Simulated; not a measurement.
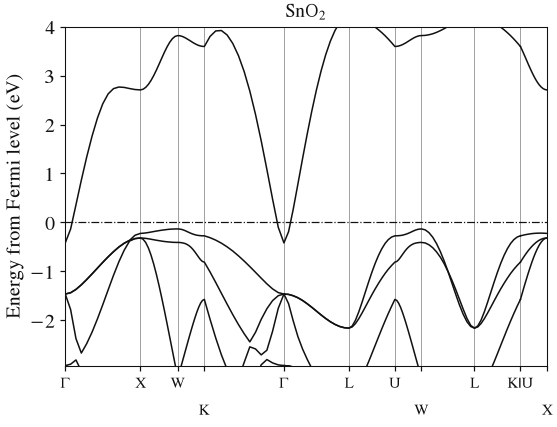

What does this figure show?

Band structure of fluorite-type SnO2, space group Fm-3m (No. 225), 3 atoms in the primitive cell (cubic a = 5.148 Å). LDA, built-in PAW, no spin polarisation, no spin-orbit coupling, 9×9×9 k mesh, 420 eV cutoff, Fermi-Dirac smearing of 0.05 eV. Energies are counted from the Fermi level.

A metal: 1 band crosses the Fermi level along this path. The first band beyond the electron count dips to 0.42 eV below the Fermi level at Γ, under the top of the band before it at W: an overlap of 0.29 eV. The holes that balance these electrons are too few to show here, so the Fermi level is uncertain on this mesh. Bands cross the Fermi level on Γ–X, K–Γ and Γ–L, and not on X–W, W–K, L–U, U–W, W–L, L–K and U–X. At X the nearest levels lie 0.23 eV below and 2.71 eV above the Fermi level.

The bands overlap only a little at an even electron count, and semilocal functionals can close small gaps, so the real material need not be a metal. The PAW data sets were made with another functional. The cell is at −12 GPa in this functional. The usual form of SnO2 is rutile.

The LDA band structure behind this (3 atoms in its input) took 1.5 s of wall time on 2 threads of Arm Neoverse V2, with a peak memory of 0.29 GiB. Command: `dft run input.yaml --threads 2 --pin off --max-ram 5632MiB --backend cpu --events-out ev --progress --plain --runs-dir out`. The host was shared, so the time is rough. The program was a development build.
